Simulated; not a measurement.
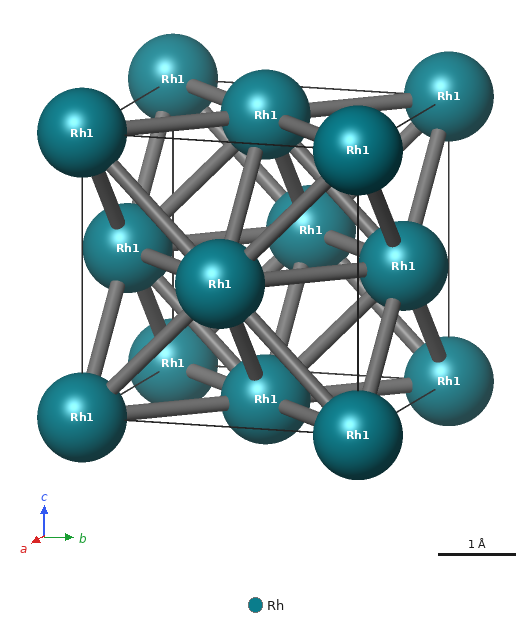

Figure 1. The input geometry (ball-and-stick view of the cell 4 times as large as that of the calculation, set on its symmetry axes, seen slightly off an axis; atoms are numbered from 1 in the order of the input). Near neighbours in the crystal (not all of them lie inside the picture): Rh has 12 Rh at 2.69 Å.

Run report: Rh, band-structure calculation

The run: band-structure calculation of Rh (1 atom in the cell). Method and program: DFT, LDA, all-electron LAPW, non-relativistic, no spin polarisation.

The structure derives from a Materials Project entry. It belongs to a series of runs on one base structure; here: no relativity. Figures and captions count atoms from 1; the log counts them from 0 in places.

**Input**
```yaml
crystal:
  lattice:
    - [0.0, 1.9029860865, 1.9029860865]
    - [1.9029860865, 0.0, 1.9029860865]
    - [1.9029860865, 1.9029860865, 0.0]
  atoms:
    - { symbol: Rh, position: [0.0, 0.0, 0.0] }
kpoints:
  mp_grid: { grid: [18, 18, 18] }
  band_path:
    path:
      - [0.0, 0.0, 0.0]
      - [0.5, 0.0, 0.5]
      - [0.625, 0.25, 0.625]
      - [0.375, 0.375, 0.75]
      - [0.0, 0.0, 0.0]
      - [0.5, 0.5, 0.5]
      - [0.5, 0.25, 0.75]
      - [0.5, 0.0, 0.5]
    npoints: 5
scf:
  occupations: { method: fermi_dirac, width: 0.05 }
hamiltonian:
  xc: lda
  pseudopotentials:
    kind: all_electron
    lapw: { basis_error: 0.0005 }
    relativity: none
output:
  forces: true
  stress: true
  eigenvalues: true
```

Run on 1 thread of an x86-64 CPU, shared host.

Launch command:
```bash
dft run input.yaml --threads 1 --pin off --max-ram 2048MiB --backend cpu --events-out ev --progress --plain --runs-dir out
```

**The program's output**
```
LAPW: plane waves up to 8.823 Å⁻¹, error target 5.0e-4 eV per atom; Rh in spheres of 1.346 Å, 27 of its electrons in bands, Dirac shells [] (how accurate: hamiltonian.pseudopotentials.lapw.basis_error, Limitations)
Engine: dft, x86_64-unknown-linux-gnu
Pseudopotentials: kind: all_electron
Pseudopotential: Rh, LAPW, valence charge 27, lapw/all_electron/none/Rh, Schrödinger's equation, point nucleus
Functional definition: SPW92
  exchange = slater_x
  correlation = pw_c
Crystal: 1 atoms, lattice volume = 13.783 Å³
Basis set: ecut = 296.6001510848111 eV, 169 PW (Γ), exchange–correlation at level 2
Bands: 18, of which v1, the nominal top of the filled ones, is band 14 counted from 1 (13 counted from 0)
Symmetry: 48 space group operations
Space group: Fm-3m (ITA 225), of the structure as read, at distance tolerance 2.4e-5 Å
k-points: 195 of 5832
Non-local potential: Rh, projectors of the file, none
Initial density: superposition of atomic densities (chi_scale 0.1, normalization cell)
Initial wavefunctions: plane waves of lowest kinetic energy (no species holds an atomic orbital)
Functional: x = slater, c = lda
iter 1 solved again at ethr=3.03e-4 eV; its pass at ethr=1.00e-1 eV (dr2=8.17e-2 eV) is discarded
SCF iter   1: F=—  HF=-127447.249984 eV  |F-HF|=—  |Δ(HF+E_count)|=         —  Δρ=3.45e-2  dr2=8.21e-2  ethr=3.03e-4  ⟨swp⟩=3.0  Hψ=23066  notcnv=0
preconditioner: auto → none  [metal: Δε(μ)=0.022 eV  Ē_g=13.902 eV  σ=0.050 eV  W_gap=0.11  n_scr=8 (ndim 8)  ℏωp=30.0 eV  f_vac=0.000  D(μ)=1.23/eV (n_scr^D=14)  sad-step TF]
iter 2 solved again at ethr=3.91e-6 eV; its pass at ethr=3.03e-4 eV (dr2=1.06e-3 eV) is discarded
SCF iter   2: F=—  HF=-127446.850379 eV  |F-HF|=—  |Δ(HF+E_count)|=   4.00e-1  Δρ=3.18e-3  dr2=1.06e-3  ethr=3.91e-6  ⟨swp⟩=2.1  Hψ=17866  notcnv=0
SCF iter   3: F=—  HF=-127446.798451 eV  |F-HF|=—  |Δ(HF+E_count)|=   5.19e-2  Δρ=5.23e-3  dr2=2.31e-3  ethr=3.91e-6  ⟨swp⟩=3.0  Hψ=11064  notcnv=0
SCF iter   4: F=—  HF=-127446.796068 eV  |F-HF|=—  |Δ(HF+E_count)|=         —  Δρ=6.37e-4  dr2=3.74e-5  ethr=3.91e-6  ⟨swp⟩=2.0  Hψ=9750  notcnv=0
the basis was enlarged: its passes take 472.4 KiB over the memory plan, 1 of 1 planned eigensolver slots
SCF iter   5: F=—  HF=-127446.796050 eV  |F-HF|=—  |Δ(HF+E_count)|=   1.72e-5  Δρ=6.69e-5  dr2=3.74e-7  ethr=1.39e-7  ⟨swp⟩=2.0  Hψ=9750  notcnv=0
SCF iter   6: F=-127446.796051 eV  HF=-127446.796051 eV  |F-HF|=2.08e-8  |Δ(HF+E_count)|=   7.99e-8  Δρ=2.77e-6  dr2=5.32e-10  ethr=1.39e-9  ⟨swp⟩=2.1  Hψ=9762  notcnv=0
SCF 1 converged in 6 iterations: F = -127446.796051 eV  dr2 = 5.32e-10
NSCF: frozen V_eff on 36 k-points
SCF converged after 6 iterations
Free energy (F): -127446.796051 eV
Harris-Foulkes:  -127446.796051 eV  (|F-HF|=2.08e-8)
Internal energy: -127446.783999 eV  (E = F + TS)
E sigma→0 (E₀):  -127446.790025 eV
Entropy (-TS):   -0.012052 eV (-12.052 meV/atom)
Fermi energy:    24.105030 eV
--- Per-component energies (eV) ---
  E_band       = -2800.006326
  E_kinetic    = 127363.559204
  E_xc         = -3578.825103
  E_electrostatic = -251231.518099  (all electrons and nuclei)
  E_smearing   = -0.012052  (= −TS)
  E_closure    = 0.000000  (closes the sum)
  E_atoms      = -127438.612625  (free atoms, spherical and without spin; not in F)
  Σ components = -127446.796051   (vs F -127446.796051, Δ=0.00e0)
  Basis errors (estimates in eV, not in F): energy 1.2e-4 per atom: plane waves 9.8e-5 (5.0e-5 summed), levels above the bands 4.7e-171, relativity 0.0e0, radial functions 2.1e-5, core shells 4.1e-7; eigenvalues (radial functions only) 6.1e-7; not estimated: angular momenta, meshes, grids; target (lapw.basis_error) 5.0e-4; muffin-tin radii Rh 1.346 Å
--- Forces (eV/Å), atoms counted from 1 ---
  atom   1  Rh    -0.00000000    -0.00000000    -0.00000000
  max |Σ_I F_I| component: 1.97e-31 eV/Å
--- Stress (GPa, compression-positive) ---
       -1.986040      -0.000000       0.000000
       -0.000000      -1.986040      -0.000000
        0.000000      -0.000000      -1.986040
  P = ⅓ Tr σ = -1.9860 GPa (-19.860 kbar)
--- Band table (eV; the first three rows and the last of 195) ---
  k-point 0: bands = ["-276.9054", "-276.9054", "-276.9054", "-276.8769", "-276.8769", "-48.5306", "-20.2911", "-20.2911", "-20.2911", "17.1055", "21.0133", "21.0133", "21.0133", "23.0927", "23.0927", "40.0302", "45.3671", "45.3671"]
  k-point 1: bands = ["-276.9054", "-276.9054", "-276.9054", "-276.8769", "-276.8769", "-48.5259", "-20.3166", "-20.2945", "-20.2945", "17.2259", "20.9604", "21.0620", "21.0620", "23.0657", "23.0657", "40.2066", "44.7397", "45.5460"]
  k-point 2: bands = ["-276.9054", "-276.9054", "-276.9054", "-276.8769", "-276.8769", "-48.5121", "-20.3897", "-20.3044", "-20.3044", "17.5667", "20.8331", "21.1894", "21.1894", "23.0074", "23.0074", "40.6788", "43.3917", "46.0664"]
  k-point 194: bands = ["-276.9054", "-276.9054", "-276.9054", "-276.8769", "-276.8769", "-48.3181", "-20.8705", "-20.7886", "-20.5996", "19.1127", "19.9277", "20.8590", "22.9984", "25.0320", "33.2743", "34.7617", "36.3821", "36.9064"]
```

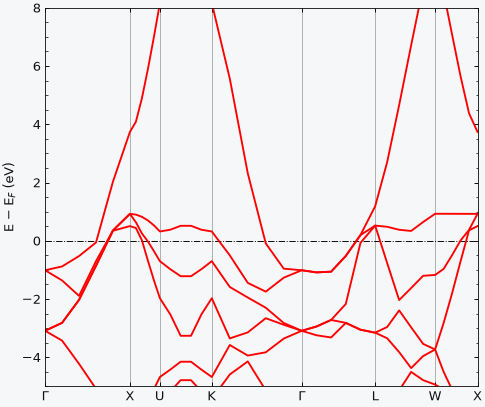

Figure 2. Band structure along Γ–X–U–K–Γ–L–W–X, with energies from the Fermi level. Bands cross the Fermi level: a metal at this level of theory.

**Summary**

- outcome: converged
- space group (tolerance 0.01 Å): Fm-3m (225)
- electrons in bands: 27
- free energy: −127446.7961 eV
- Fermi energy: 24.105 eV
- pressure: −1.99 GPa
- electronic character: metal
- largest force (length of the vector): under 0.001 eV/Å
- wall time: 10 s
- peak memory: 0.41 GiB
